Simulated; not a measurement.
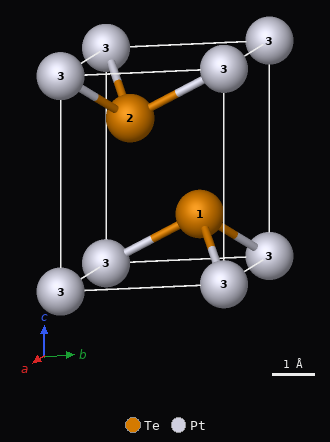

*The structure as given in the input (ball-and-stick view of the cell of the calculation, seen slightly off an axis; atoms are numbered from 1 in the order of the input).*

Near neighbours in the crystal (not all of them lie inside the picture): Te has 3 Pt at 2.66 Å; Pt has 6 Te at 2.66 Å.

Run report: PtTe2, single-point calculation (part 1 of 3)

PtTe2 (P-3m1, 3 atoms in the cell), computed with DFT r2SCAN+U, scalar-relativistic, plane waves, PAW, Ueff = 1 eV on Pt atom 3 d, spin-polarised.

The structure derives from an entry of the Crystallography Open Database. It belongs to a series of runs on one base structure; here: random orbitals: random, high filling. Figures and captions count atoms from 1; the log counts them from 0 in places.

The program's output:
```
Warning: crystal.symmetry: narrowed to the stabiliser of the occupation matrices — unitary ops 12 → 2; lowered by the specified shell (site 2, l: d); largest admitted image defect 4.4e-16, smallest excluded 1.2e-1 — at a splitting's scale: the group the occupation matrices' own texture admits
Te: projections on atomic orbitals take those of the free atom [Kr] 4d10 5s2 5p4, of charge +0.00 (hamiltonian.pseudopotentials.projection_atoms); the dataset's partial waves leave at most 7.8e-6 of an orbital's norm unspanned inside its sphere
Pt: projections on atomic orbitals take those of the free atom [Kr 4d10 4f14] 5s2 5p6 5d9 6s1, of charge +0.00 (hamiltonian.pseudopotentials.projection_atoms); the dataset's partial waves leave at most 9.1e-5 of an orbital's norm unspanned inside its sphere
Engine: dft, x86_64-unknown-linux-gnu
Pseudopotentials: kind: paw
Pseudopotential: Te, paw, valence charge 16, recommended cutoff 500 eV (meta_gga), Te.paw
Pseudopotential: Pt, paw, valence charge 18, recommended cutoff 500 eV (meta_gga), Pt.paw
Functional definition: r2SCAN
  parameter k0 = 0.174
  parameter k1 = 0.065
  parameter a1 = 4.9479
  exchange = r2scan_x(k0 = k0, k1 = k1, a1 = a1)
  correlation = r2scan_c
Crystal: 3 atoms, lattice volume = 72.871 Å³
Basis set: ecut = 500 eV, 1849 PW (Γ), exchange–correlation on 120×120×160 points (64 copies of the dense FFT grid, shifted against one another)
Bands: 33, of which v1, the nominal top of the filled ones, is band 25 counted from 1 (24 counted from 0)
Symmetry: 2 space group operations
k-points: 76 of 144
Non-local potential: Te, projectors of the file, l = 0: 2, l = 1: 2, l = 2: 2, l = 3: 2
Non-local potential: Pt, projectors of the file, l = 0: 3, l = 1: 2, l = 2: 2, l = 3: 1
PAW form: soft (Blöchl's): semilocal exchange-correlation on the pseudo side does not see the compensation charge
PAW frozen core: Te, regenerated for the run's functional (the file was generated under x = pbe(κ = 0.804, μ = 0.2195149727645171), c = pbe(β = 0.06672455060314922))
PAW frozen core: Pt, regenerated for the run's functional (the file was generated under x = pbe(κ = 0.804, μ = 0.2195149727645171), c = pbe(β = 0.06672455060314922))
PAW one-centre angular grid: Te, 590 points (default); XC on 160 Gauss nodes
PAW one-centre angular grid: Pt, 590 points (default); XC on 160 Gauss nodes
Initial density: superposition of atomic densities (chi_scale 0.1, normalization cell)
Starting moments: Σ|m| = 4 μB on 1 of 3 sites
Initial wavefunctions: pseudopotential atomic-orbital guess
Functional: x = r2scan, c = r2scan; τ floored in thin density (d = 2e-4 eV/Å³)
```

The run behind this (3 atoms in its input) took 30 s on 4 threads of Intel Xeon at 2.6 GHz (Ice Lake), with a peak memory of 0.95 GiB. The command was `dft run input.yaml --threads 4 --pin off --max-ram 6144MiB --backend cpu --events-out ev --progress --plain --runs-dir out`. The host was shared, and the program was a development build.
